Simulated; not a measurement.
## Geometry relaxation, with input and output: Hf$_{6}$HO$_{13}$ (part 3 of 6)

The same run, continued: Hf$_{6}$HO$_{13}$ (slab, 40 atoms in the cell); DFT PBE+D3(BJ), scalar-relativistic, plane waves, PAW; cutoff 420 eV, 3×3×1 k-mesh, Gaussian smearing of 0.05 eV. The structure derives from an entry of the Crystallography Open Database. The run did not end well. The input holds or restrains some coordinates. It belongs to a series of runs on one base structure; here: 1 H2O2 a cell, donor, over a top O site.

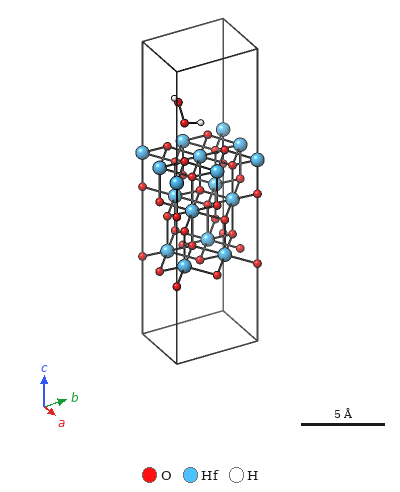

*The geometry at step 1 of the log (ball-and-stick view of the cell of the calculation, with the vacuum cut short, seen slightly off an axis).*

## Output, continued
```
  k-point 0: bands = ["-60.0938", "-60.0876", "-60.0816", "-60.0791", "-60.0551", "-60.0470", "-59.9862", "-59.8160", "-59.7979", "-59.7352", ... 72 levels left out ..., "-9.9996", "-9.9885", "-9.9863", "-9.9842", "-9.9830", "-9.9723", "-9.9683", "-9.9665", "-9.9640", "-9.9636", "-9.9531", "-9.9522", "-9.9505", "-9.9416", "-9.9383", "-9.9352", "-9.9323", "-9.9298", "-9.9282", "-9.9274", "-9.9272", "-9.9257", "-9.9225", "-9.9200", "-9.9193", "-9.9183", "-9.9125", "-9.9088", "-9.9081",
      "-9.9043", "-9.9032", "-9.9015", "-9.8980", "-9.8951", "-9.8910", "-9.8766", "-9.8665", "-9.8647", "-9.8473", "-9.8260", "-9.7670", "-9.7227", "-9.7211", "-9.7069", "-9.7023", "-9.7000", "-9.6954", "-9.6874", "-9.6836", "-9.6712", "-9.6638", "-9.6545", "-9.6445", "-9.6325", "-9.6300", "-9.6059", "-9.6033", "-9.5987", "-9.5969", "-9.5923", "-9.5841", "-9.5819", "-9.5760", "-9.5750", "-9.5727", "-9.5597", "-9.5421", "-9.5305", "-9.5115",
      "-9.4313", "-9.4245", "-9.4087", "-9.4024", "-9.3860", "-9.3690", "-9.3500", "-5.7272", "-5.0247", "-4.9614", "-4.9092", "-4.6394", "-4.1304", "-4.0908", "-3.8529", "-3.6984", "-3.6173", "-3.5302", "-3.4231", "-3.3484", "-3.2872", "-3.2567", "-3.2235", "-3.1312", "-3.0903", "-3.0607", "-3.0529", "-2.9798", "-2.9239", "-2.8174", "-2.8074", "-2.6916", "-2.6364", "-2.5813", "-2.5690", "-2.3968", "-2.3172", "-2.2670", "-2.2355", "-2.0348",
      "-1.6597", "-1.5774", "-1.4440", "-1.3237", "-1.3087", "-1.2184", "-1.1230", "-1.0206", "-1.0203", "-1.0167", "-0.9032", "-0.8367", "-0.8132", "-0.7873", "-0.7421", "-0.7273", "-0.6837", "-0.6659", "-0.6420", "-0.6011", "-0.5297", "-0.4482", "-0.4397", "-0.3481", "-0.3387", "-0.3251", "-0.2411", "-0.2029", "-0.1384", "-0.1159", "0.0033", "0.0851", "0.2547", "0.2986", "0.3490", "0.3722", "0.4277", "0.5237", "0.5394", "0.7543",
      "0.7713", "0.8472", "0.8735", "1.4147", "5.0723", "5.1111", "5.1717", "5.1982", "5.3167", "5.4589", "5.4972", "5.5305", "5.5579", "5.5883", "5.6473", "5.6753", "5.7499", "5.8313", "5.8579", "5.9154", "5.9835", "6.0412", "6.1337", "6.1578", "6.2496", "6.2699", "6.3912", "6.4377", "6.4897", "6.5444", "6.5670", "6.5967", "6.6977", "6.7943", "6.9039", "7.1399", "7.3048", "7.4601", "7.5868", "7.7209",
      "8.0252", "8.0289", "8.1001", "8.1243", "8.1774", "8.1971", "8.2505", "8.3221", "8.3811", "8.4699", "8.5830"]
  k-point 1: bands = ["-60.0935", "-60.0870", "-60.0813", "-60.0801", "-60.0547", "-60.0476", "-59.9862", "-59.8157", "-59.7981", "-59.7352", ... 72 levels left out ..., "-9.9989", "-9.9880", "-9.9852", "-9.9822", "-9.9811", "-9.9716", "-9.9684", "-9.9675", "-9.9657", "-9.9637", "-9.9581", "-9.9498", "-9.9465", "-9.9400", "-9.9363", "-9.9340", "-9.9330", "-9.9313", "-9.9286", "-9.9274", "-9.9262", "-9.9247", "-9.9235", "-9.9211", "-9.9200", "-9.9183", "-9.9144", "-9.9119", "-9.9088",
      "-9.9078", "-9.9039", "-9.9001", "-9.8973", "-9.8945", "-9.8899", "-9.8826", "-9.8713", "-9.8693", "-9.8549", "-9.8283", "-9.7949", "-9.7226", "-9.7209", "-9.7058", "-9.7025", "-9.7010", "-9.6911", "-9.6873", "-9.6844", "-9.6708", "-9.6673", "-9.6524", "-9.6441", "-9.6335", "-9.6272", "-9.6068", "-9.6052", "-9.5990", "-9.5969", "-9.5948", "-9.5852", "-9.5843", "-9.5776", "-9.5764", "-9.5737", "-9.5612", "-9.5429", "-9.5370", "-9.5193",
      "-9.4324", "-9.4264", "-9.4097", "-9.4038", "-9.3876", "-9.3690", "-9.3565", "-5.7157", "-4.7909", "-4.5486", "-4.4619", "-4.4142", "-3.8997", "-3.8587", "-3.7276", "-3.6933", "-3.6492", "-3.5692", "-3.4737", "-3.4348", "-3.3814", "-3.3652", "-3.2838", "-3.2281", "-3.1598", "-3.1130", "-3.0471", "-2.9046", "-2.8528", "-2.7966", "-2.7418", "-2.6876", "-2.6257", "-2.5860", "-2.5429", "-2.4232", "-2.3726", "-2.2583", "-2.1570", "-2.0965",
      "-1.8102", "-1.7766", "-1.7114", "-1.6291", "-1.5638", "-1.5405", "-1.4643", "-1.3573", "-1.2585", "-1.2081", "-1.1514", "-1.0508", "-0.9812", "-0.9281", "-0.8221", "-0.7957", "-0.7083", "-0.6895", "-0.6230", "-0.5568", "-0.4581", "-0.4069", "-0.3270", "-0.2706", "-0.2145", "-0.1843", "-0.1054", "-0.0518", "-0.0098", "0.0486", "0.0894", "0.1217", "0.1637", "0.2415", "0.3200", "0.3710", "0.4387", "0.5023", "0.5810", "0.6903",
      "0.7587", "0.8008", "0.8626", "1.4217", "5.2143", "5.2729", "5.3678", "5.4237", "5.5082", "5.5590", "5.5733", "5.5938", "5.6524", "5.6720", "5.7894", "5.7993", "5.8815", "5.9024", "5.9792", "6.0086", "6.0741", "6.1095", "6.1356", "6.2208", "6.2630", "6.3119", "6.3713", "6.3966", "6.4921", "6.5280", "6.5688", "6.6636", "6.7644", "6.8616", "7.1048", "7.2857", "7.5080", "7.7097", "7.7703", "8.0086",
      "8.0753", "8.1147", "8.1512", "8.1989", "8.2605", "8.3311", "8.3861", "8.5571", "8.6031", "8.6636", "8.7091"]
  k-point 2: bands = ["-60.0933", "-60.0866", "-60.0828", "-60.0791", "-60.0553", "-60.0470", "-59.9862", "-59.8159", "-59.7979", "-59.7352", ... 72 levels left out ..., "-9.9986", "-9.9872", "-9.9832", "-9.9811", "-9.9809", "-9.9740", "-9.9690", "-9.9663", "-9.9636", "-9.9629", "-9.9565", "-9.9525", "-9.9477", "-9.9405", "-9.9385", "-9.9362", "-9.9342", "-9.9327", "-9.9311", "-9.9291", "-9.9264", "-9.9258", "-9.9228", "-9.9213", "-9.9183", "-9.9157", "-9.9115", "-9.9097", "-9.9082",
      "-9.9078", "-9.9042", "-9.9012", "-9.8995", "-9.8956", "-9.8926", "-9.8771", "-9.8719", "-9.8691", "-9.8529", "-9.8282", "-9.7931", "-9.7226", "-9.7209", "-9.7064", "-9.7022", "-9.6998", "-9.6952", "-9.6877", "-9.6834", "-9.6720", "-9.6638", "-9.6542", "-9.6423", "-9.6306", "-9.6239", "-9.6076", "-9.6067", "-9.5989", "-9.5979", "-9.5931", "-9.5849", "-9.5837", "-9.5780", "-9.5771", "-9.5742", "-9.5616", "-9.5434", "-9.5377", "-9.5241",
      "-9.4336", "-9.4265", "-9.4094", "-9.4034", "-9.3867", "-9.3685", "-9.3568", "-5.7122", "-4.7997", "-4.5412", "-4.5308", "-4.3537", "-3.9302", "-3.8422", "-3.7564", "-3.6604", "-3.6446", "-3.5461", "-3.4864", "-3.4034", "-3.3727", "-3.3392", "-3.3045", "-3.2398", "-3.1436", "-3.0928", "-3.0454", "-2.9008", "-2.8388", "-2.7800", "-2.7441", "-2.6883", "-2.6351", "-2.5880", "-2.5212", "-2.4618", "-2.3595", "-2.3354", "-2.2359", "-2.0659",
      "-1.8617", "-1.8128", "-1.7501", "-1.6245", "-1.5766", "-1.5432", "-1.4232", "-1.3553", "-1.2570", "-1.1788", "-1.0711", "-1.0627", "-0.9996", "-0.9264", "-0.8491", "-0.8029", "-0.7020", "-0.6516", "-0.5878", "-0.5258", "-0.4236", "-0.3902", "-0.3241", "-0.3011", "-0.2425", "-0.1494", "-0.0899", "-0.0095", "0.0112", "0.0178", "0.0849", "0.1059", "0.1405", "0.1448", "0.2848", "0.4424", "0.4915", "0.5230", "0.5652", "0.6382",
      "0.7592", "0.8133", "0.8572", "1.4231", "5.2173", "5.3269", "5.3303", "5.4487", "5.5351", "5.5436", "5.5540", "5.5907", "5.6552", "5.6886", "5.7919", "5.8080", "5.8397", "5.8934", "5.9174", "6.0356", "6.0537", "6.1490", "6.1734", "6.2048", "6.2521", "6.3251", "6.3585", "6.4265", "6.4395", "6.5620", "6.6232", "6.6557", "6.7287", "6.8322", "7.0749", "7.4209", "7.5084", "7.6977", "7.7523", "8.0220",
      "8.0575", "8.1045", "8.1541", "8.1890", "8.2284", "8.3291", "8.3923", "8.4409", "8.5468", "8.6331", "8.6878"]
  k-point 4: bands = ["-60.0934", "-60.0869", "-60.0817", "-60.0798", "-60.0548", "-60.0475", "-59.9862", "-59.8157", "-59.7981", "-59.7352", ... 72 levels left out ..., "-9.9989", "-9.9879", "-9.9849", "-9.9820", "-9.9810", "-9.9721", "-9.9687", "-9.9673", "-9.9652", "-9.9635", "-9.9577", "-9.9496", "-9.9463", "-9.9405", "-9.9375", "-9.9365", "-9.9336", "-9.9303", "-9.9294", "-9.9273", "-9.9254", "-9.9248", "-9.9230", "-9.9208", "-9.9197", "-9.9179", "-9.9143", "-9.9120", "-9.9086",
      "-9.9077", "-9.9037", "-9.8999", "-9.8971", "-9.8951", "-9.8889", "-9.8841", "-9.8712", "-9.8695", "-9.8541", "-9.8283", "-9.7950", "-9.7227", "-9.7209", "-9.7057", "-9.7021", "-9.7009", "-9.6912", "-9.6871", "-9.6844", "-9.6707", "-9.6675", "-9.6523", "-9.6424", "-9.6340", "-9.6304", "-9.6070", "-9.6039", "-9.5990", "-9.5970", "-9.5946", "-9.5852", "-9.5844", "-9.5773", "-9.5765", "-9.5737", "-9.5612", "-9.5429", "-9.5370", "-9.5191",
      "-9.4337", "-9.4276", "-9.4089", "-9.4030", "-9.3870", "-9.3690", "-9.3565", "-5.7086", "-4.8169", "-4.5425", "-4.4750", "-4.4003", "-3.9026", "-3.8605", "-3.7305", "-3.6746", "-3.6401", "-3.5866", "-3.4996", "-3.4304", "-3.3806", "-3.3253", "-3.2826", "-3.2235", "-3.1691", "-3.0983", "-3.0122", "-2.9286", "-2.8491", "-2.7928", "-2.7340", "-2.6968", "-2.6308", "-2.5751", "-2.4843", "-2.4435", "-2.3964", "-2.3324", "-2.1846", "-2.0776",
      "-1.8262", "-1.7714", "-1.6959", "-1.6228", "-1.5583", "-1.5289", "-1.4766", "-1.3614", "-1.2489", "-1.2157", "-1.1313", "-1.0459", "-0.9746", "-0.9208", "-0.8358", "-0.7860", "-0.7138", "-0.7011", "-0.6140", "-0.5577", "-0.4559", "-0.4117", "-0.3293", "-0.2733", "-0.2205", "-0.1862", "-0.1040", "-0.0520", "-0.0088", "0.0539", "0.0863", "0.1214", "0.1565", "0.2488", "0.3115", "0.3656", "0.4446", "0.5217", "0.5777", "0.6540",
      "0.7473", "0.7941", "0.8979", "1.4229", "5.2174", "5.2735", "5.3606", "5.4264", "5.5170", "5.5599", "5.5739", "5.6053", "5.6436", "5.6770", "5.7844", "5.8135", "5.8869", "5.9076", "5.9872", "6.0197", "6.0449", "6.1015", "6.1479", "6.2168", "6.2573", "6.3055", "6.3875", "6.3979", "6.4986", "6.5172", "6.5637", "6.6834", "6.8067", "6.8635", "7.1641", "7.2593", "7.5103", "7.6725", "7.7779", "8.0123",
      "8.0820", "8.1286", "8.1607", "8.1916", "8.2283", "8.3264", "8.3645", "8.4866", "8.5871", "8.6548", "8.7180"]
End of that report.
Error: SIGTERM received: cancelled by the caller after 2 completed SCF iterations
```

## Trajectory as extended XYZ (Å, eV, eV/Å), 21 of the 46 frames kept, from step=1 to step=46
```
40
Lattice="7.1741 0.0000 0.0000 -3.5871 6.2130 0.0000 0.0000 0.0000 27.0036" Properties=species:S:1:pos:R:3:forces:R:3 step=1 energy=-203501.24913
O     1.7935    3.1065    8.0000    0.0000   0.0001  -0.6921
O     3.5871    0.0000    8.0000    0.0000  -0.0002  -0.6921
O    -1.7935    3.1065    8.0000    0.0000   0.0002  -0.6921
O     0.0000    0.0000    8.0000    0.0000  -0.0001  -0.6921
Hf    1.7935    1.0355    8.7322    0.0001   0.0002   0.8989
Hf    0.0000    4.1420    8.7322   -0.0001  -0.0002   0.8984
Hf    5.3806    1.0355    8.7322   -0.0001   0.0003   0.8993
Hf    3.5871    4.1420    8.7322    0.0001  -0.0003   0.8985
O     3.5871    2.0710    9.4644   -0.0002   0.0002   0.2452
O     1.7935    5.1775    9.4644   -0.0001  -0.0003   0.2466
O     0.0000    2.0710    9.4644    0.0002   0.0002   0.2455
O    -1.7935    5.1775    9.4644    0.0001  -0.0001   0.2464
O     3.5871    4.1420   10.9288    0.0002  -0.0010  -0.4526
O     5.3806    1.0355   10.9288   -0.0002   0.0011  -0.4535
O     0.0000    4.1420   10.9288   -0.0002  -0.0009  -0.4524
O     1.7935    1.0355   10.9288    0.0001   0.0008  -0.4525
Hf    3.5871    2.0710   11.6540    0.0024  -0.0043   0.0054
Hf    1.7935    5.1775   11.6540    0.0010   0.0063  -0.0017
Hf    0.0000    2.0710   11.6540   -0.0023  -0.0054   0.0065
Hf   -1.7935    5.1775   11.6540   -0.0007   0.0038  -0.0022
O    -1.7935    3.1065   12.3979   -0.0007   0.0018   0.0008
O     0.0000    0.0000   12.3979   -0.0004  -0.0030  -0.0036
O     1.7935    3.1065   12.3979    0.0009   0.0034   0.0045
O     3.5871    0.0000   12.3979   -0.0002  -0.0023   0.0009
O    -1.7935    5.1775   13.8109    0.0148  -0.0022   0.0035
O     0.0000    2.0710   13.8109    0.0503   0.0402   0.0023
O     1.7935    5.1775   13.8109   -0.0129  -0.0413   0.0189
O     3.5871    2.0710   13.8109   -0.0404   0.0212   0.0031
Hf   -1.7935    3.1065   14.5468   -0.0466  -0.1259  -0.2022
Hf    0.0000    0.0000   14.5468   -0.1003   0.0760   0.0530
Hf    1.7935    3.1065   14.5468    0.0314  -0.0410  -0.0664
Hf    3.5871    0.0000   14.5468    0.0865   0.1146   0.0858
O     0.0000    4.1420   15.3430   -0.0388  -0.0686   0.1019
O     1.7935    1.0355   15.3430   -0.0229   0.0180   0.0101
O     3.5871    4.1420   15.3430    0.0303  -0.0284   0.0596
O     5.3806    1.0355   15.3430    0.1216   0.1728  -0.8720
O     4.8799    0.7981   18.9577   -1.4749  -1.3281   5.2769
O     5.3806    1.0355   17.7630    1.9207   1.3841  -4.1565
H     5.6007    0.3224   19.4445   -0.4546   0.2546  -0.1504
H     5.6614    1.9859   17.7904   -0.0629  -0.4455  -0.1780
```

Run time: the PBE+D3(BJ) relaxation behind this (40 atoms in its input) was stopped at its time limit after 82 min of wall time on 4 threads of Arm Neoverse V1, with a peak memory of 6.1 GiB. The command was `dft run input.yaml --threads 4 --pin off --max-ram 10240MiB --backend cpu --events-out ev --progress --plain --runs-dir out`. The host was shared, so the time is rough. The program was a development build.
